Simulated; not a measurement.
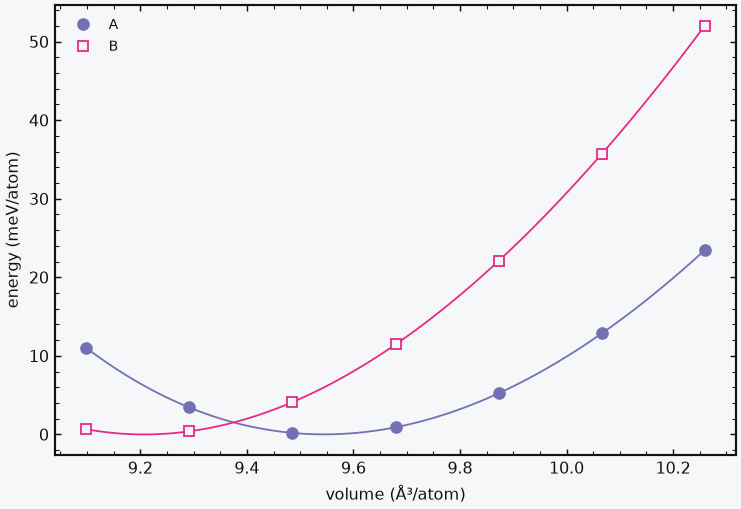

The figure compares two calculations of the energy against volume, each curve from its own zero. The first is for MgB₂, space group P6/mmm (No. 191).

The cell holds 3 atoms.

Computed with an electronic-structure code: all-electron LAPW DFT, no spin polarisation; energies at scaled volumes of the given cell, shape and fractions fixed, counted from the fit's minimum, third-order Birch-Murnaghan fit. Level: LDA.

- k mesh: 10×10×8
- occupations: Fermi–Dirac
- smearing width: 0.05 eV
- potentials: all electron LAPW, scalar relativistic
- program settings: basis error eV/atom 0.002

In the second, the level changes from LDA to r2SCAN.

Which of A and B is the second calculation, and what did the change do?

A. The equilibrium volume rises from 9.21 to 9.54 Å³/atom (+3.6 %) and the bulk modulus falls from 164 to 157 GPa (−4.3 %).

For both, limits of the calculation: the atomic fractions, and in a volume scan the shape, are frozen while scaling, which makes layered, chain and framework solids too stiff.

V0 and the bulk modulus come from third-order Birch–Murnaghan fits.

Wall times with 3 atoms in the input: LDA equation of state, 42 s; r2SCAN equation of state, 52 s. They ran on 2 threads of AMD EPYC 7R43 (Zen 3). This isn't a like-for-like benchmark. The hosts were shared, and the program was a development build.
